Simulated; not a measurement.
# K$_{6}$Zn$_{3}$F$_{11}$ (cell charge +1, with a compensating background) (cell with a defect): what the fields show

Input file:

```
crystal:
  lattice:
    - [-4.0640978619, -4.0640978619, 0.0]
    - [-2.0320489309, -2.0320489309, 6.4899837716]
    - [-8.1281957237, 4.0640978619, 0.0]
  atoms:
    - { symbol: K, position: [0.311314706, 0.7107039213, 0.6666666667] }
    - { symbol: K, position: [0.9779813727, 0.7107039213, 0.3333333333] }
    - { symbol: K, position: [0.6446480393, 0.7107039213, 1.0] }
    - { symbol: K, position: [0.0220186273, 0.2892960787, 0.6666666667] }
    - { symbol: K, position: [0.688685294, 0.2892960787, 0.3333333333] }
    - { symbol: K, position: [0.3553519607, 0.2892960787, 0.0] }
    - { symbol: Zn, position: [0.6666666667, 0.0, 0.6666666667] }
    - { symbol: Zn, position: [0.3333333333, 0.0, 0.3333333333] }
    - { symbol: Zn, position: [1.0, 0.0, 0.0] }
    - { symbol: F, position: [0.1666666667, 0.0, 0.1666666667] }
    - { symbol: F, position: [0.8333333333, 0.0, 0.8333333333] }
    - { symbol: F, position: [0.3333333333, 0.0, 0.8333333333] }
    - { symbol: F, position: [0.0, 0.0, 0.5] }
    - { symbol: F, position: [0.6666666667, 0.0, 0.1666666667] }
    - { symbol: F, position: [0.5057565646, 0.1551535375, 0.5833333333] }
    - { symbol: F, position: [0.1781797958, 0.3103070751, 0.3333333333] }
    - { symbol: F, position: [0.8448464625, 0.3103070751, 0.0] }
    - { symbol: F, position: [0.8218202042, 0.6896929249, 0.6666666667] }
    - { symbol: F, position: [0.4884868709, 0.6896929249, 0.3333333333] }
    - { symbol: F, position: [0.1551535375, 0.6896929249, 1.0] }
total_charge: 1
basis:
  ecutwfc: 420
kpoints:
  mp_grid: { grid: [4, 4, 4] }
hamiltonian:
  xc: pbesol
scf:
  occupations: { method: gaussian, width: 0.05 }
output:
  forces: true
  stress: true
  eigenvalues: true
  write_density: true
  write_potential: true
  elf: true
  volumetric_format: npy
relax:
  adjacent_minimum: "off"
  f_tol: 0.02
  max_steps: 60
  escape_saddle: false
```

Launched as:

```sh
dft run input.yaml --threads 4 --pin off --max-ram 9216MiB --backend cpu --events-out ev --progress --plain --runs-dir out
```

The fields are those of the relaxed geometry.

All numbers below come from an electronic-structure code, DFT PBEsol, scalar-relativistic, plane waves, PAW.

Core electrons are frozen (PAW), and the valence fields are smoothed inside the atomic spheres.

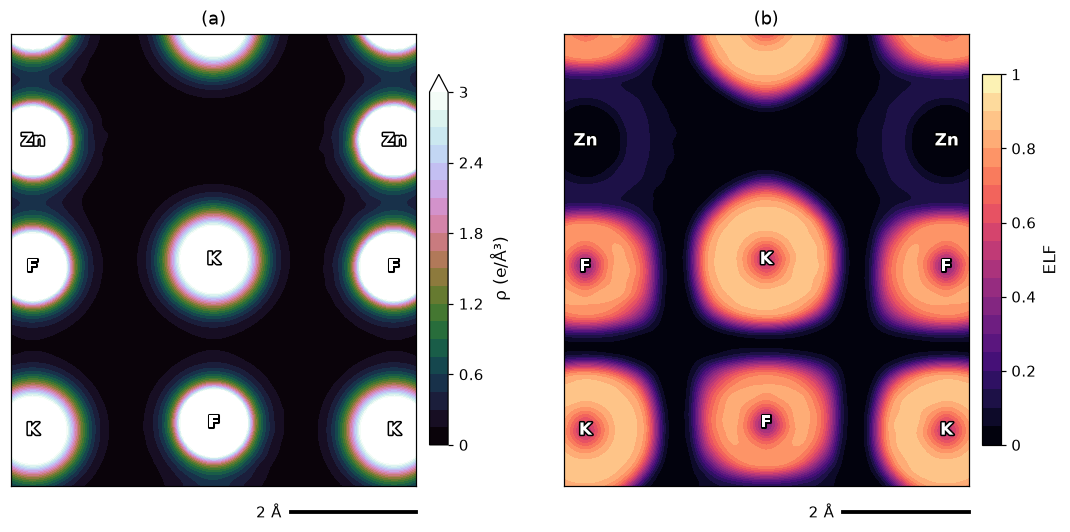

Figure 1. (a) valence electron density; (b) ELF on the (001) plane of the calculation cell.

Describe what can be read from this map.

Answer.
- Atoms in the plane: K, Zn and F.
- K–F (2.60 Å): the density is about 0.14 e/Å³ at the midpoint; the ELF is about 0.05 at the midpoint; an ionic contact with no shared pair.
- Zn–F (2.00 Å): the density is about 0.5 e/Å³ at the midpoint; the ELF peaks at about 0.80 in the valence shell of F, 0.6 Å from its nucleus, and is about 0.15 at the midpoint: no localised pair shows between them.
- Between the atoms the lowest density in this plane is 0.006 e/Å³.
- The features right at K lie inside the PAW spheres, where the map follows smoothed inner orbitals and isn't to be read closely.

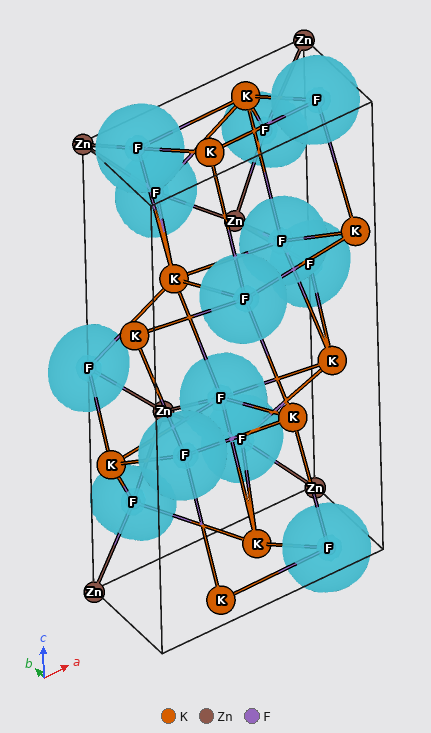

Figure 2. Isosurface of the electron localisation function at 0.65 (cyan), seen slightly off an axis. Core shells and regions of very low density are left out. Sticks mark near contacts.

Where are the electrons localised?

Answer. At this value the surface marks out eleven regions wrapped around F (the valence shell of each), counted in one cell of 20 atoms. Regions shared between cells count once. Profiles from the grid: Zn–F (1.93 Å): the ELF peaks at about 0.80 in the valence shell of F, 0.6 Å from its nucleus, and is about 0.20 at the midpoint; no localised pair shows between them.

Metal or insulator at this level of theory?

Answer. It is gapped, with a Kohn–Sham gap of 3.9 eV at the computed k-points (the band edges may lie off the mesh, which would make the gap smaller).

Timing: the PBEsol relaxation behind this (20 atoms in its input) needed 9.4 min (wall time) on 4 threads (processor not recorded). The program was a development build.
